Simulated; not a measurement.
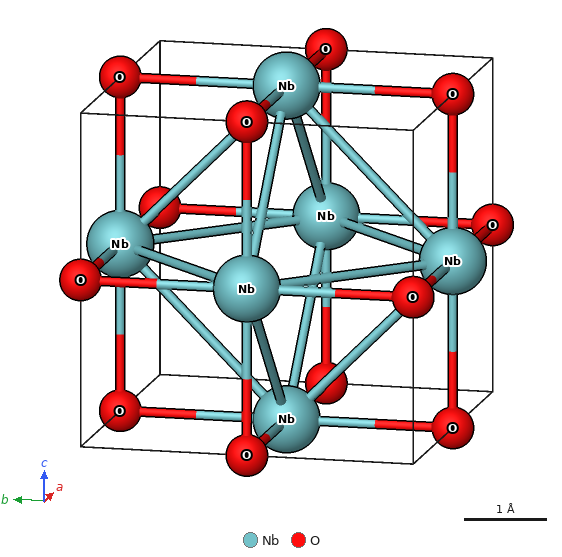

An orthographic ball-and-stick view of the structure, from a general direction. The parallelepiped is the conventional unit cell.

Cell dimensions are a = 4.217 Å, b = 4.217 Å, c = 4.217 Å, α = 90.00°, β = 90.00°, γ = 90.00°.

Bonding distances used: Nb–Nb up to 3.02 Å, Nb–O up to 2.66 Å (cut-off distances).

Question: Work out the formula from the picture.

Answer: NbO. The cell holds 3 Nb, 3 O, counting shared atoms by their share.

Question: State the space group and its number.

Answer: Pm-3m (No. 221), with Nb on 3c and O on 3d.

The model was built from a structure listed in the Materials Project. Atoms and cell were optimised with DFT r2SCAN, scalar-relativistic, plane waves, PAW.

The r2SCAN cell relaxation behind this (6 atoms in its input) needed 26 s of wall time on one thread of Intel Xeon 6975P-C (Granite Rapids), with a peak memory of 0.57 GiB. The host was shared with other jobs. The program was a development build.
